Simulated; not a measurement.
## Two runs on Al₂Ru

System: Al₂Ru (3 atoms in the cell).
Method of run 1: DFT r2SCAN, scalar-relativistic, plane waves, PAW, no spin polarisation.

The structure derives from a Materials Project entry. Text and figures count atoms from 1; the logs count them from 0 in places.

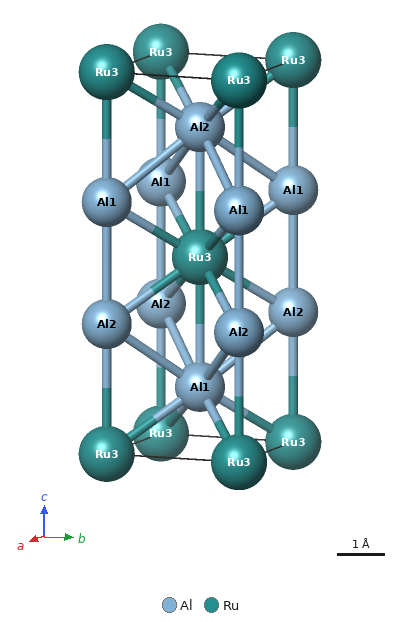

**Figure 1.** The structure as given in the input (ball-and-stick view of the cell 2 times as large as that of the calculation, set on its symmetry axes, seen slightly off an axis; atoms are numbered from 1 in the order of the input).

**Input file, run 1**
```yaml
crystal:
  lattice:
    - [-1.529697319, 1.529697319, 4.1327726577]
    - [1.529697319, -1.529697319, 4.1327726577]
    - [1.529697319, 1.529697319, -4.1327726577]
  atoms:
    - { symbol: Al, position: [0.6597217824, 0.6597217824, 0.0] }
    - { symbol: Al, position: [0.3402782176, 0.3402782176, 0.0] }
    - { symbol: Ru, position: [0.0, 0.0, 0.0] }
basis:
  ecutwfc: 500
kpoints:
  mp_grid: { grid: [18, 18, 18] }
hamiltonian:
  xc: r2scan
scf:
  occupations: { method: gaussian, width: 0.1 }
output:
  forces: true
  stress: true
  eigenvalues: true
relax:
  adjacent_minimum: "off"
  f_tol: 0.01
  max_steps: 30
  cell: { stress_tol: 0.1, fix: [volume] }
```

Launched with:
```bash
dft run input.yaml --threads 1 --pin off --max-ram 2560MiB --backend cpu --events-out ev --progress --plain --runs-dir out
```

Hardware: 1 thread of Intel Xeon (Granite Rapids), 192 GiB of memory available, shared host.

**Output, shortened to warnings, some set-up lines, iterations and results (run 1)**
```
Basis set: ecut = 500 eV, 995 PW (Γ), FFT grids on a1+a3, a2+a3, a3, exchange–correlation on 96×96×144 points (64 copies of the dense FFT grid, shifted against one another)
Symmetry: 16 space group operations
k-points: 480 of 5832
Initial density: superposition of atomic densities (neutral atoms: chi_scale 0, normalization atom), corrected by the library's trained network
[...]
SCF iter   1: F=—  HF=-6973.654352 eV  |F-HF|=—  |Δ(HF+E_count)|=         —  Δρ=9.21e-3  dr2=1.75e-2  dr2_τ=4.23e-2  ethr=1.77e-3  ⟨swp⟩=5.2  Hψ=40059  notcnv=0
SCF iter   2: F=—  HF=-6973.680105 eV  |F-HF|=—  |Δ(HF+E_count)|=   2.58e-2  Δρ=5.18e-3  dr2=6.36e-3  dr2_τ=1.69e-4  ethr=7.94e-5  ⟨swp⟩=2.0  Hψ=16620  notcnv=0
SCF iter   3: F=—  HF=-6973.679026 eV  |F-HF|=—  |Δ(HF+E_count)|=   1.08e-3  Δρ=1.70e-3  dr2=1.13e-3  dr2_τ=1.99e-4  ethr=2.89e-5  ⟨swp⟩=2.5  Hψ=11981  notcnv=0
SCF iter   4: F=—  HF=-6973.678805 eV  |F-HF|=—  |Δ(HF+E_count)|=   2.21e-4  Δρ=4.66e-4  dr2=5.15e-5  dr2_τ=4.95e-6  ethr=5.15e-6  ⟨swp⟩=2.6  Hψ=11316  notcnv=0
SCF iter   5: F=—  HF=-6973.678794 eV  |F-HF|=—  |Δ(HF+E_count)|=   1.05e-5  Δρ=1.00e-4  dr2=4.39e-6  dr2_τ=2.52e-7  ethr=2.34e-7  ⟨swp⟩=2.2  Hψ=11007  notcnv=0
[... 17 lines ...]
SCF iter   2: F=—  HF=-6973.679273 eV  |F-HF|=—  |Δ(HF+E_count)|=   5.18e-7  Δρ=6.20e-6  dr2=1.89e-8  dr2_τ=5.19e-10  ethr=1.96e-10  ⟨swp⟩=1.9  Hψ=10322  notcnv=0
SCF iter   3: F=—  HF=-6973.679273 eV  |F-HF|=—  |Δ(HF+E_count)|=   4.11e-9  Δρ=9.21e-7  dr2=5.65e-10  dr2_τ=1.30e-11  ethr=8.61e-11  ⟨swp⟩=2.0  Hψ=9845  notcnv=0
SCF iter   4: F=-6973.679273 eV  HF=-6973.679273 eV  |F-HF|=1.64e-11  |Δ(HF+E_count)|=  1.63e-10  Δρ=2.37e-7  dr2=1.89e-11  dr2_τ=1.95e-12  ethr=1.00e-12  ⟨swp⟩=5.0  Hψ=29571 …
SCF 4 converged in 4 iterations: F = -6973.679273 eV  dr2 = 1.89e-11
relax step   4: F+E_penalty+E_count = -6973.67927263 eV  Δ(F+E_penalty+E_count) = -4.130e-7 eV  max|allowed force component| = 1.655e-3 eV/Å  Δτ_max = 0.0000 Å  P = +12.972 …
basis re-selected at this cell: Δ(F+E_penalty+E_count) = -4.130e-7 eV, ΔP = -0.000 GPa vs the last step (what re-selecting the basis moved, of the pressure what is left beyond the Pulay correction that the steps carried, after the strain that the cell walked since its last selection, with what the …
SCF converged after 4 iterations
Free energy (F): -6973.679273 eV
Harris-Foulkes:  -6973.679273 eV  (|F-HF|=1.64e-11)
Internal energy: -6973.678863 eV  (E = F + TS)
E sigma→0 (E₀):  -6973.679068 eV
Entropy (-TS):   -0.000409 eV (-0.136 meV/atom)
Fermi energy:    15.172109 eV
--- Per-component energies (eV) ---
  E_band       = -141.376562
  E_kinetic    = 571.254364
  E_local      = -2085.521841  (includes V_loc(G=0)·N_el)
  E_nonlocal   = 363.109234
  E_hartree    = 780.495973
  E_xc         = -262.505081
  E_vxc        = -336.430344  (∫ρ·V_xc dr)
  E_paw        = -4426.457761  (= ΣΔE_a)
  E_vpaw       = -236.677912  (= ΣTr[D̂ρ^β])
  E_aug_tail   = 0.000092  (compensation charges beyond the density's cutoff)
  E_vtau       = 21.898111  (kinetic-family band-sum trace: ∫τ·v_τ [+ j·A + Jᵃ·Aᵃ] dr)
  E_ewald      = -1913.622671
  E_core_change = -0.431172  (= ΣΔE_core)
  E_smearing   = -0.000409  (= −TS)
  E_closure    = -0.000000  (closes the sum)
  Σ components = -6973.679273   (vs F -6973.679273, Δ=0.00e0)
--- Forces (eV/Å), atoms counted from 1 ---
  atom   1  Al     0.00000000     0.00000000    -0.00165527
  atom   2  Al     0.00000000    -0.00000000     0.00165527
  atom   3  Ru    -0.00000000     0.00000000     0.00000000
  max |Σ_I F_I| component: 4.34e-19 eV/Å
--- Stress (GPa, compression-positive) ---
       12.956323       0.000000      -0.000000
        0.000000      12.956323       0.000000
        0.000000      -0.000000      13.002936
  P = ⅓ Tr σ = 12.9719 GPa (129.719 kbar)
--- Relaxed structure (3 steps of the walk, 3 accepted, 1 SCFs on fresh bases) ---
  F+E_penalty+E_count = -6973.67927263 eV   max|allowed force component| = 1.655e-3 eV/Å   (the final SCF, on the basis selected at the relaxed cell)
  cell:  # Å, volume = 38.6823 Å³
    - [-1.529914927588498, 1.529914927588498, 4.131597085319861]
    - [1.529914927588498, -1.529914927588498, 4.131597085319861]
    - [1.529914927588498, 1.529914927588498, -4.131597085319861]
  atoms:
[...]
```

For run 2 the input was changed thus:
```diff
-  mp_grid: { grid: [18, 18, 18] }
+  mp_grid: { grid: [14, 14, 14] }
+magnetization:
+  spin_polarized: true
```

Predict how the results change.

With the same functional and potentials, run 2 lies 0.01 meV per atom lower (other lines of the input change too). With spin allowed, the absolute moment of the cell comes to 0.00 μB. No starting moments were typed, and not all magnetic orders were tried. The irreducible k-points go from 480 to 244. The two runs start from different initial densities, which also moves the count.

**Output, shortened to warnings, some set-up lines, iterations and results (run 2)**
```
Basis set: ecut = 500 eV, 995 PW (Γ), FFT grids on a1+a3, a2+a3, a3, exchange–correlation on 96×96×144 points (64 copies of the dense FFT grid, shifted against one another)
Symmetry: 16 space group operations
k-points: 244 of 2744
Initial density: superposition of atomic densities (chi_scale 0.1, normalization cell, long waves kept (reshape's long-wave potential 0.00 eV rms))
[...]
SCF iter   1: F=—  HF=-6974.830190 eV  |F-HF|=—  |Δ(HF+E_count)|=         —  Δρ=6.01e-2 (↑6.01e-2 ↓6.01e-2)  dr2=6.90e0  dr2_τ=7.05e-2  dr2_m=0.00e0  M=0.000 μB ∫|m|=0.000 μB …
SCF iter   2: F=—  HF=-6973.897971 eV  |F-HF|=—  |Δ(HF+E_count)|=   9.32e-1  Δρ=2.44e-2 (↑2.44e-2 ↓2.44e-2)  dr2=1.54e0  dr2_τ=9.77e-2  dr2_m=0.00e0  M=0.000 μB ∫|m|=0.000 μB …
SCF iter   3: F=—  HF=-6972.583702 eV  |F-HF|=—  |Δ(HF+E_count)|=    1.31e0  Δρ=3.72e-2 (↑3.72e-2 ↓2.76e-2)  dr2=6.13e-1  dr2_τ=3.77e-2  dr2_m=3.13e-1  M=1.301 μB ∫|m|=1.301 …
SCF iter   4: F=—  HF=-6973.519347 eV  |F-HF|=—  |Δ(HF+E_count)|=         —  Δρ=2.94e-2 (↑2.94e-2 ↓2.67e-2)  dr2=3.48e-1  dr2_τ=2.21e-2  dr2_m=1.92e-1  M=0.166 μB ∫|m|=0.258 …
SCF iter   5: F=—  HF=-6973.562677 eV  |F-HF|=—  |Δ(HF+E_count)|=   4.33e-2  Δρ=2.57e-2 (↑2.57e-2 ↓2.13e-2)  dr2=2.32e-1  dr2_τ=2.03e-3  dr2_m=1.34e-1  M=0.093 μB ∫|m|=0.172 …
[... 27 lines ...]
SCF iter   3: F=—  HF=-6973.679304 eV  |F-HF|=—  |Δ(HF+E_count)|=   3.08e-8  Δρ=1.47e-6 (↑1.47e-6 ↓1.47e-6)  dr2=1.73e-9  dr2_τ=6.58e-11  dr2_m=0.00e0  M=0.000 μB ∫|m|=0.000 …
SCF iter   4: F=—  HF=-6973.679304 eV  |F-HF|=—  |Δ(HF+E_count)|=   1.34e-9  Δρ=1.26e-6 (↑1.26e-6 ↓1.26e-6)  dr2=3.94e-9  dr2_τ=7.64e-11  dr2_m=0.00e0  M=0.000 μB ∫|m|=0.000 …
SCF iter   5: F=-6973.679304 eV  HF=-6973.679304 eV  |F-HF|=3.09e-11  |Δ(HF+E_count)|=  6.29e-10  Δρ=2.21e-7 (↑2.21e-7 ↓2.21e-7)  dr2=6.52e-11  dr2_τ=1.09e-12  dr2_m=0.00e0  …
SCF 5 converged in 5 iterations: F = -6973.679304 eV  dr2 = 6.52e-11
relax step   4: F+E_penalty+E_count = -6973.67930377 eV  Δ(F+E_penalty+E_count) = +2.352e-7 eV  max|allowed force component| = 1.345e-3 eV/Å  Δτ_max = 0.0000 Å  P = +12.973 …
basis re-selected at this cell: Δ(F+E_penalty+E_count) = +2.352e-7 eV, ΔP = +0.000 GPa vs the last step (what re-selecting the basis moved, of the pressure what is left beyond the Pulay correction that the steps carried, after the strain that the cell walked since its last selection, with what the …
SCF converged after 5 iterations
Magnetization: 0.0000 μB (11.0000 up, 11.0000 down)
Absolute magnetization: 0.0000 μB (∫|ρ↑−ρ↓|)
Spin contamination: 0.0000 ħ² per cell (⟨S²⟩ above its minimum at these occupations)
Per-site moments (μB) at R_I (Å): [(0.0, 1.0464461298315522), (0.0, 1.0464461298315517), (0.0, 1.0464461298315517)]
Free energy (F): -6973.679304 eV
Harris-Foulkes:  -6973.679304 eV  (|F-HF|=3.09e-11)
Internal energy: -6973.678874 eV  (E = F + TS)
E sigma→0 (E₀):  -6973.679089 eV
Entropy (-TS):   -0.000430 eV (-0.143 meV/atom)
Fermi energy:    15.175307 eV
--- Per-component energies (eV) ---
  E_band       = -141.373465
  E_kinetic    = 571.256101
  E_local      = -2085.509466  (includes V_loc(G=0)·N_el)
  E_nonlocal   = 363.110565
  E_hartree    = 780.490513
  E_xc         = -262.505230
  E_vxc        = -336.430869  (∫ρ·V_xc dr)
  E_paw        = -4426.458325  (= ΣΔE_a)
  E_vpaw       = -236.678866  (= ΣTr[D̂ρ^β])
  E_aug_tail   = 0.000092  (compensation charges beyond the density's cutoff)
  E_vtau       = 21.898337  (kinetic-family band-sum trace: ∫τ·v_τ [+ j·A + Jᵃ·Aᵃ] dr)
  E_ewald      = -1913.631951
  E_core_change = -0.431172  (= ΣΔE_core)
  E_smearing   = -0.000430  (= −TS)
  E_closure    = 0.000000  (closes the sum)
  Σ components = -6973.679304   (vs F -6973.679304, Δ=0.00e0)
--- Forces (eV/Å), atoms counted from 1 ---
  atom   1  Al    -0.00000000    -0.00000000    -0.00134509
  atom   2  Al    -0.00000000     0.00000000     0.00134509
  atom   3  Ru    -0.00000000     0.00000000     0.00000000
  max |Σ_I F_I| component: 1.04e-17 eV/Å
--- Stress (GPa, compression-positive) ---
       12.957501      -0.000000       0.000000
       -0.000000      12.957501       0.000000
        0.000000       0.000000      13.003842
  P = ⅓ Tr σ = 12.9729 GPa (129.729 kbar)
--- Relaxed structure (3 steps of the walk, 3 accepted, 1 SCFs on fresh bases) ---
  F+E_penalty+E_count = -6973.67930377 eV   max|allowed force component| = 1.345e-3 eV/Å   (the final SCF, on the basis selected at the relaxed cell)
[...]
```

**The two runs side by side**

```csv
quantity,run 1,run 2
outcome,converged,converged
free energy per atom (eV),−2324.5598,−2324.5598
gap on the mesh (eV),0.00,0.00
pressure (GPa),12.97,12.97
largest force (eV/Å),0.002,0.001
SCF iterations,19,–
irreducible k-points,480,244
net moment of the cell (μB),–,0.00
absolute moment of the cell (μB),–,0.00
wall time (shared host),61 s,50 s
```

For run 1: The cell is under a pressure of 13.0 GPa at this level, so it is not at its volume of zero pressure. For run 2: These settings are looser than, or depart from, a standard set-up, so the numbers are not reference values for this system. Warnings: spin is on but no starting moments are given.
